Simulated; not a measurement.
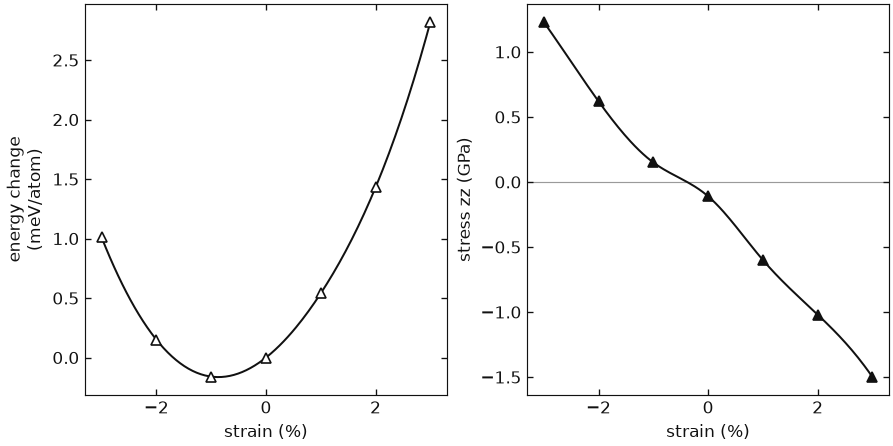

Calculation: energy, stress and cell of a relaxed crystal along a series of strains, atoms and what the cell freedom names relaxed within the symmetry; stress is positive in compression; plane waves with PAW datasets, Γ-centred k mesh; energies extrapolated to zero smearing. Level: PBE, no spin polarisation.

wave cutoff 420 eV; k mesh 8×8×6; occupations Gaussian; smearing width 0.1 eV; strain kind uniaxial along c; cell freedom lengths a and b free, angles held.

Cell as given: a = 4.248 Å, b = 4.248 Å, c = 6.008 Å, α = 90.00°, β = 90.00°, γ = 90.00°; 6 atoms.

Caption: Energy change and stress zz against strain for Ga₂Pt, space group Fm-3m (No. 225).

The energy change is 1.01 meV/atom at strain −3 % and 2.82 meV/atom at 3 %; the lowest computed point is at strain −1 % (−0.16 meV/atom). The stress zz falls from 1.23 GPa at strain −3 % to −1.50 GPa at 3 %, and changes sign near 0 %. The solid is metallic at every point.

Limits of the calculation: given cell holds a small stress on this mesh.

Input of one of the runs behind the figure:
```
crystal:
  lattice:
    - [3.0040912104, 3.0040912104, 0.0]
    - [-3.0040912104, 3.0040912104, 0.0]
    - [0.0, 0.0, 6.0081824209]
  atoms:
    - { symbol: Ga, position: [0.0, 0.5, 0.75] }
    - { symbol: Ga, position: [0.5, 0.0, 0.75] }
    - { symbol: Ga, position: [0.5, 0.0, 0.25] }
    - { symbol: Ga, position: [0.0, 0.5, 0.25] }
    - { symbol: Pt, position: [0.0, 0.0, 0.0] }
    - { symbol: Pt, position: [0.5, 0.5, 0.5] }
basis:
  ecutwfc: 420
kpoints:
  mp_grid: { grid: [8, 8, 6] }
hamiltonian:
  xc: pbe
scf:
  occupations: { method: gaussian, width: 0.1 }
output:
  forces: true
  stress: true
  eigenvalues: true
```

Wall time of the runs with 6 atoms in the input: PBE single point, 23 s; PBE cell relaxation (6 runs), 69 to 83 s each. They ran on one thread (processor not recorded). Each time covers all that its run computed. The program was a development build.
